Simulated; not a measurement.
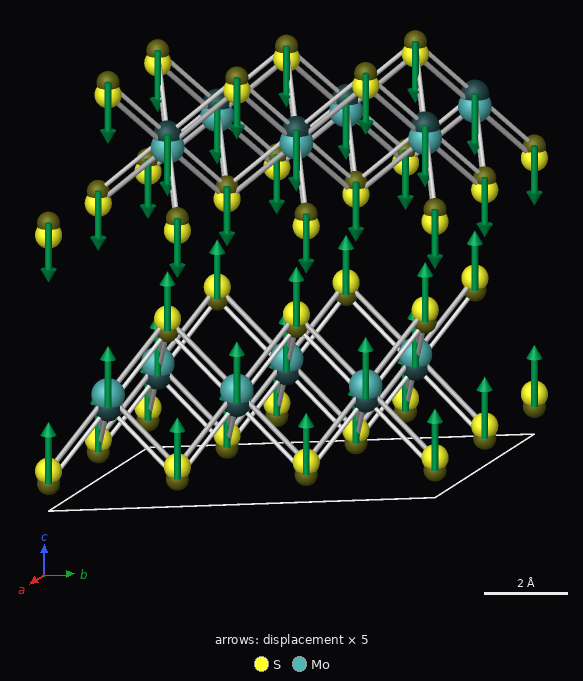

A constrained relaxation of a slab of composition MoS$_{2}$. The starting structure is drawn faded, the final one solid; green arrows show the displacements, 5 times their true length.

The picture is a ball-and-stick view of the 2 × 3 repeat of the cell, outlined in the plane, without the vacuum, seen slightly off an axis.

Case: bilayer, upper layer turned by 180 degrees and shifted by (0, 0).

Level of theory: DFT PBE+D3(BJ), scalar-relativistic, plane waves, PAW. Set-up: plane-wave cutoff 420 eV; k-point mesh 18 × 18 × 1; occupations gaussian; smearing width 0.1 eV; no spin polarisation; atoms relaxed in a fixed cell; force threshold 0.01 eV/Å; at most 50 steps.

Q: What did the optimiser do to the structure, and how much energy did it gain?

A: After 4 accepted moves (5 points after the start) the energy has fallen by 62.0 meV per cell of the calculation. Largest force component: 0.092 eV/Å at the start, 0.008 eV/Å at the end. 1 step only repeated the SCF at the same geometry. The largest moves relative to the structure's centre, 0.31 Å, are those of S and Mo atoms. By element the largest moves are S 0.31 Å, Mo 0.31 Å. The cell doesn't change. Near-neighbour distances that change, for instance: Mo–S 2.422 → 2.415 Å. The run took 3.3 min on 2 threads of Arm Neoverse V1, on a shared host, peak memory 0.78 GiB.
